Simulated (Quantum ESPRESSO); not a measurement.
**Relaxation of cell and atoms of WS$_{2}$ (part 1 of 2)**

System: WS$_{2}$ (6 atoms in the cell).
Method: Kohn-Sham DFT of a periodic cell, PBE with D3(BJ), PseudoDojo 0.4.1 SR PBE standard, no spin polarisation (Quantum ESPRESSO 7.5).

The structure derives from an entry of the Crystallography Open Database.

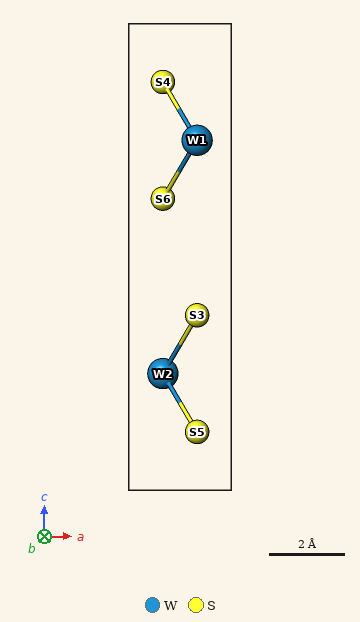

*The structure as given in the input (ball-and-stick view of the cell of the calculation, along the b axis; atoms are numbered from 1 in the order of the input).*

Results in brief:

- outcome: converged
- space group (tolerance 0.01 Å): P6₃/mmc (194)
- electrons treated: 52
- free energy: −5336.6575 eV
- Fermi energy: 12.314 eV
- gap on the k-point mesh: 1.01 eV
- pressure: 0.00 GPa
- final volume: 105.70 Å³
- largest force (length of the vector) at the end: under 0.001 eV/Å
- final cell: a = 3.158 Å, b = 3.158 Å, c = 12.235 Å, α = 90.00°, β = 90.00°, γ = 120.00°
- hardware: 2 threads of Arm Neoverse V1, 24 GiB of memory available, shared host
- wall time: 18 min (CPU time 36 min)
- peak memory: 0.38 GiB

Remarks:

Notes on the run: SCF correction compared to forces is large. Spin–orbit coupling is left out, which matters for W.

The input:
```
&CONTROL
  calculation = 'vc-relax'
  prefix = 'pwscf'
  outdir = './tmp'
  pseudo_dir = './pseudo'
  tprnfor = .true.
  tstress = .true.
  disk_io = 'low'
  nstep = 40
  forc_conv_thr = 0.0004
  etot_conv_thr = 1d-05
/
&SYSTEM
  ibrav = 0
  nat = 6
  ntyp = 2
  ecutwfc = 74
  nbnd = 36
  occupations = 'smearing'
  smearing = 'fd'
  degauss = 0.00367493
  vdw_corr = 'grimme-d3'
  dftd3_version = 4
/
&ELECTRONS
  conv_thr = 1.2d-09
  electron_maxstep = 120
  mixing_beta = 0.5
/
&IONS
  ion_dynamics = 'bfgs'
/
&CELL
  cell_dynamics = 'bfgs'
  press = 0
  press_conv_thr = 0.3
/
ATOMIC_SPECIES
W    183.8400 W.upf
S     32.0600 S.upf
CELL_PARAMETERS angstrom
   3.1800000000    0.0000000000    0.0000000000
  -1.5900000000    2.7539607840    0.0000000000
   0.0000000000    0.0000000000   12.5000000000
ATOMIC_POSITIONS crystal
W      0.6666666667    0.3333333333    0.7500000000
W      0.3333333333    0.6666666667    0.2500000000
S      0.6666666667    0.3333333333    0.3750000000
S      0.3333333333    0.6666666667    0.8750000000
S      0.6666666667    0.3333333333    0.1250000000
S      0.3333333333    0.6666666667    0.6250000000
K_POINTS automatic
10 10 3 0 0 0
```

Command:
```bash
OMP_NUM_THREADS=1 mpirun -n 2 pw.x -nk 2 -in pw.in > pw.out
```

What the program printed:
```
This program is part of the open-source Quantum ESPRESSO suite
     for quantum simulation of materials; please cite
         "P. Giannozzi et al., J. Phys.:Condens. Matter 21 395502 (2009);
         "P. Giannozzi et al., J. Phys.:Condens. Matter 29 465901 (2017);
         "P. Giannozzi et al., J. Chem. Phys. 152 154105 (2020);
          URL
     in publications or presentations arising from this work. More details at

     Message from routine setup:
     using ibrav=0 with symmetry is DISCOURAGED, use correct ibrav instead

     K-points division:     npool     =       2
     Subspace diagonalization in iterative solution of the eigenvalue problem:
     a serial algorithm will be used

     G-vector sticks info
     --------------------
     sticks:   dense  smooth     PW     G-vecs:    dense   smooth      PW
     Sum         745     745    211                63777    63777    9843

     Using Slab Decomposition

     bravais-lattice index     =            0
     lattice parameter (alat)  =       6.0093  a.u.
     unit-cell volume          =     738.7398 (a.u.)^3
     number of atoms/cell      =            6
     number of atomic types    =            2
     number of electrons       =        52.00
     number of Kohn-Sham states=           36
     kinetic-energy cutoff     =      74.0000  Ry
     charge density cutoff     =     296.0000  Ry
     scf convergence threshold =      1.2E-09
     mixing beta               =       0.5000
     number of iterations used =            8  plain     mixing
     energy convergence thresh.=      1.0E-05
     force convergence thresh. =      4.0E-04
     press convergence thresh. =      3.0E-01
     Exchange-correlation= PBE
                           (   1   4   3   4   0   0   0)
     nstep                     =           40

     celldm(1)=   6.009329  celldm(2)=   0.000000  celldm(3)=   0.000000
     celldm(4)=   0.000000  celldm(5)=   0.000000  celldm(6)=   0.000000

     crystal axes: (cart. coord. in units of alat)
               a(1) = (   1.000000   0.000000   0.000000 )
               a(2) = (  -0.500000   0.866025   0.000000 )
               a(3) = (   0.000000   0.000000   3.930818 )

     reciprocal axes: (cart. coord. in units 2 pi/alat)
               b(1) = (  1.000000  0.577350 -0.000000 )
               b(2) = (  0.000000  1.154701  0.000000 )
               b(3) = (  0.000000 -0.000000  0.254400 )

     PseudoPot. # 1 for W  read from file:
     W.upf
     Pseudo is Norm-conserving + core correction, Zval = 14.0
     Generated using ONCVPSP code by D. R. Hamann
     Using radial grid of 1396 points,  8 beta functions with:
                l(1) =   0
                l(2) =   0
                l(3) =   1
                l(4) =   1
                l(5) =   2
                l(6) =   2
                l(7) =   3
                l(8) =   3

     PseudoPot. # 2 for S  read from file:
     S.upf
     Pseudo is Norm-conserving + core correction, Zval =  6.0
     Generated using ONCVPSP code by D. R. Hamann
     Using radial grid of 1146 points,  6 beta functions with:
                l(1) =   0
                l(2) =   0
                l(3) =   1
                l(4) =   1
                l(5) =   2
                l(6) =   2

     atomic species   valence    mass     pseudopotential
     W                14.00   183.84000     W ( 1.00)
     S                 6.00    32.06000     S ( 1.00)

     24 Sym. Ops., with inversion, found (12 have fractional translation)

   Cartesian axes

     site n.     atom                  positions (alat units)
         1        W      tau(   1) = (   0.5000000   0.2886751   2.9481132  )
         2        W      tau(   2) = (  -0.0000000   0.5773503   0.9827044  )
         3        S      tau(   3) = (   0.5000000   0.2886751   1.4740566  )
         4        S      tau(   4) = (  -0.0000000   0.5773503   3.4394654  )
         5        S      tau(   5) = (   0.5000000   0.2886751   0.4913522  )
         6        S      tau(   6) = (  -0.0000000   0.5773503   2.4567610  )

     --------------------------------------------
     DFT-D3 Dispersion Correction (3-body terms):
     --------------------------------------------
       Reference C6 values for interpolation:

         atom   Coordination number   C6
         S          0.000           268.01
         S          0.995           261.99
         S          1.990           251.62
         W          0.000          1628.72
         W          1.929          1086.81
         W         10.915           796.19

       Values used:

         atom   Coordination number  R0_AB[au]  C6      C8
         W          9.790            3.766    796.19 128250.55
         W          9.790            3.766    796.19 128250.55
         S          3.745            3.128    251.62  12327.25
         S          3.745            3.128    251.62  12327.25
         S          3.745            3.128    251.62  12327.25
         S          3.745            3.128    251.62  12327.25

         Molecular C6 ( Ry / a.u.^6 ) =     14354.95

     number of k points=    28  Fermi-Dirac smearing, width (Ry)=  0.0037
                       cart. coord. in units 2pi/alat
        k(    1) = (   0.0000000   0.0000000   0.0000000), wk =   0.0066667
        k(    2) = (   0.0000000   0.0000000   0.0848000), wk =   0.0133333
        k(    3) = (   0.0000000   0.1154701   0.0000000), wk =   0.0400000
        k(    4) = (   0.0000000   0.1154701   0.0848000), wk =   0.0800000
        k(    5) = (   0.0000000   0.2309401   0.0000000), wk =   0.0400000
        k(    6) = (   0.0000000   0.2309401   0.0848000), wk =   0.0800000
        k(    7) = (   0.0000000   0.3464102   0.0000000), wk =   0.0400000
        k(    8) = (   0.0000000   0.3464102   0.0848000), wk =   0.0800000
        k(    9) = (   0.0000000   0.4618802   0.0000000), wk =   0.0400000
        k(   10) = (   0.0000000   0.4618802   0.0848000), wk =   0.0800000
        k(   11) = (   0.0000000  -0.5773503   0.0000000), wk =   0.0200000
        k(   12) = (   0.0000000  -0.5773503   0.0848000), wk =   0.0400000
        k(   13) = (   0.1000000   0.1732051   0.0000000), wk =   0.0400000
        k(   14) = (   0.1000000   0.1732051   0.0848000), wk =   0.0800000
        k(   15) = (   0.1000000   0.2886751   0.0000000), wk =   0.0800000
        k(   16) = (   0.1000000   0.2886751   0.0848000), wk =   0.1600000
        k(   17) = (   0.1000000   0.4041452   0.0000000), wk =   0.0800000
        k(   18) = (   0.1000000   0.4041452   0.0848000), wk =   0.1600000
        k(   19) = (   0.1000000   0.5196152   0.0000000), wk =   0.0800000
        k(   20) = (   0.1000000   0.5196152   0.0848000), wk =   0.1600000
        k(   21) = (   0.2000000   0.3464102   0.0000000), wk =   0.0400000
        k(   22) = (   0.2000000   0.3464102   0.0848000), wk =   0.0800000
        k(   23) = (   0.2000000   0.4618802   0.0000000), wk =   0.0800000
        k(   24) = (   0.2000000   0.4618802   0.0848000), wk =   0.1600000
        k(   25) = (   0.2000000   0.5773503   0.0000000), wk =   0.0400000
        k(   26) = (   0.2000000   0.5773503   0.0848000), wk =   0.0800000
        k(   27) = (   0.3000000   0.5196152   0.0000000), wk =   0.0400000
        k(   28) = (   0.3000000   0.5196152   0.0848000), wk =   0.0800000

     Dense  grid:    63777 G-vectors     FFT dimensions: (  36,  36, 144)

     Initial potential from superposition of free atoms

     starting charge      51.9988, renormalised to      52.0000
     Starting wfcs are   36 randomized atomic wfcs

     Self-consistent Calculation

     iteration #  1     ecut=    74.00 Ry     beta= 0.50
     Davidson diagonalization with overlap
     ethr =  1.00E-02,  avg # of iterations =  4.3

     Threshold (ethr) on eigenvalues was too large:
     Diagonalizing with lowered threshold

     Davidson diagonalization with overlap
     ethr =  2.94E-04,  avg # of iterations =  4.0

     total energy              =    -392.20102596 Ry
     estimated scf accuracy    <       0.18280794 Ry

     iteration #  2     ecut=    74.00 Ry     beta= 0.50
     Davidson diagonalization with overlap
     ethr =  3.52E-04,  avg # of iterations =  2.0

     total energy              =    -392.21854906 Ry
     estimated scf accuracy    <       0.04934986 Ry

     iteration #  3     ecut=    74.00 Ry     beta= 0.50
     Davidson diagonalization with overlap
     ethr =  9.49E-05,  avg # of iterations =  3.5

     total energy              =    -392.22795545 Ry
     estimated scf accuracy    <       0.05649016 Ry

     iteration #  4     ecut=    74.00 Ry     beta= 0.50
     Davidson diagonalization with overlap
     ethr =  9.49E-05,  avg # of iterations =  1.6

     total energy              =    -392.23532519 Ry
     estimated scf accuracy    <       0.00134911 Ry

     iteration #  5     ecut=    74.00 Ry     beta= 0.50
     Davidson diagonalization with overlap
     ethr =  2.59E-06,  avg # of iterations =  6.8

     total energy              =    -392.23558303 Ry
     estimated scf accuracy    <       0.00056049 Ry

     iteration #  6     ecut=    74.00 Ry     beta= 0.50
     Davidson diagonalization with overlap
     ethr =  1.08E-06,  avg # of iterations =  2.0

     total energy              =    -392.23565489 Ry
     estimated scf accuracy    <       0.00001187 Ry

     iteration #  7     ecut=    74.00 Ry     beta= 0.50
     Davidson diagonalization with overlap
     ethr =  2.28E-08,  avg # of iterations =  4.0

     total energy              =    -392.23566146 Ry
     estimated scf accuracy    <       0.00000321 Ry

     iteration #  8     ecut=    74.00 Ry     beta= 0.50
     Davidson diagonalization with overlap
     ethr =  6.17E-09,  avg # of iterations =  2.0

     total energy              =    -392.23566185 Ry
     estimated scf accuracy    <       0.00000030 Ry

     iteration #  9     ecut=    74.00 Ry     beta= 0.50
     Davidson diagonalization with overlap
     ethr =  5.67E-10,  avg # of iterations =  4.0

     total energy              =    -392.23566194 Ry
     estimated scf accuracy    <       0.00000009 Ry

     iteration # 10     ecut=    74.00 Ry     beta= 0.50
     Davidson diagonalization with overlap
     ethr =  1.79E-10,  avg # of iterations =  2.0

     total energy              =    -392.23566194 Ry
     estimated scf accuracy    <       0.00000001 Ry

[... 89 further cycles ...]
     iteration #  4     ecut=    74.00 Ry     beta= 0.50
     Davidson diagonalization with overlap
     ethr =  5.90E-05,  avg # of iterations =  1.9

     total energy              =    -392.23686274 Ry
     estimated scf accuracy    <       0.00149052 Ry

     iteration #  5     ecut=    74.00 Ry     beta= 0.50
     Davidson diagonalization with overlap
     ethr =  2.87E-06,  avg # of iterations =  4.1

     total energy              =    -392.23702508 Ry
     estimated scf accuracy    <       0.00045736 Ry

     iteration #  6     ecut=    74.00 Ry     beta= 0.50
     Davidson diagonalization with overlap
     ethr =  8.80E-07,  avg # of iterations =  2.0

     total energy              =    -392.23708057 Ry
     estimated scf accuracy    <       0.00001556 Ry

     iteration #  7     ecut=    74.00 Ry     beta= 0.50
     Davidson diagonalization with overlap
     ethr =  2.99E-08,  avg # of iterations =  4.0

     total energy              =    -392.23708788 Ry
     estimated scf accuracy    <       0.00000615 Ry

     iteration #  8     ecut=    74.00 Ry     beta= 0.50
     Davidson diagonalization with overlap
     ethr =  1.18E-08,  avg # of iterations =  2.0

     total energy              =    -392.23708906 Ry
     estimated scf accuracy    <       0.00000007 Ry

     iteration #  9     ecut=    74.00 Ry     beta= 0.50
     Davidson diagonalization with overlap
     ethr =  1.25E-10,  avg # of iterations =  4.1

     total energy              =    -392.23708913 Ry
     estimated scf accuracy    <       0.00000009 Ry

     iteration # 10     ecut=    74.00 Ry     beta= 0.50
     Davidson diagonalization with overlap
     ethr =  1.25E-10,  avg # of iterations =  1.2

     total energy              =    -392.23708912 Ry
     estimated scf accuracy    <       0.00000003 Ry

     iteration # 11     ecut=    74.00 Ry     beta= 0.50
     Davidson diagonalization with overlap
     ethr =  6.05E-11,  avg # of iterations =  2.1

     total energy              =    -392.23708913 Ry
     estimated scf accuracy    <          1.9E-10 Ry

     iteration # 12     ecut=    74.00 Ry     beta= 0.50
     Davidson diagonalization with overlap
     ethr =  3.68E-13,  avg # of iterations =  4.1

     total energy              =    -392.23708913 Ry
     estimated scf accuracy    <          2.8E-10 Ry

     iteration # 13     ecut=    74.00 Ry     beta= 0.50
     Davidson diagonalization with overlap
     ethr =  3.68E-13,  avg # of iterations =  2.0

     End of self-consistent calculation

          k = 0.0000 0.0000 0.0000 (  7677 PWs)   bands (ev):

   -62.7957 -62.7957 -27.0503 -27.0503 -26.8703 -26.8703 -26.8703 -26.8703
    -3.7837  -3.5261  -2.2694  -1.7871   4.1803   5.3086   7.9559   8.3805
     8.3805   8.3968   8.3968   9.6028   9.6028   9.6639   9.6639  10.4025
    10.6189  11.8643  14.1319  14.1319  14.1438  14.1438  14.1619  14.1619
    14.3700  14.3700  16.5798  16.8081

          k =-0.0000-0.0000 0.0866 (  7677 PWs)   bands (ev):

   -62.7957 -62.7957 -27.0503 -27.0503 -26.8703 -26.8703 -26.8703 -26.8703
    -3.7302  -3.6039  -2.1387  -1.9003   4.4104   4.9535   8.3844   8.3844
     8.3926   8.3926   8.4663   9.4822   9.6180   9.6180   9.6486   9.6486
    11.2952  11.7311  14.1214  14.1214  14.1255  14.1255  14.2327  14.2327
    14.3268  14.3268  16.6404  16.7546

          k =-0.0000 0.1163-0.0000 (  7644 PWs)   bands (ev):
```
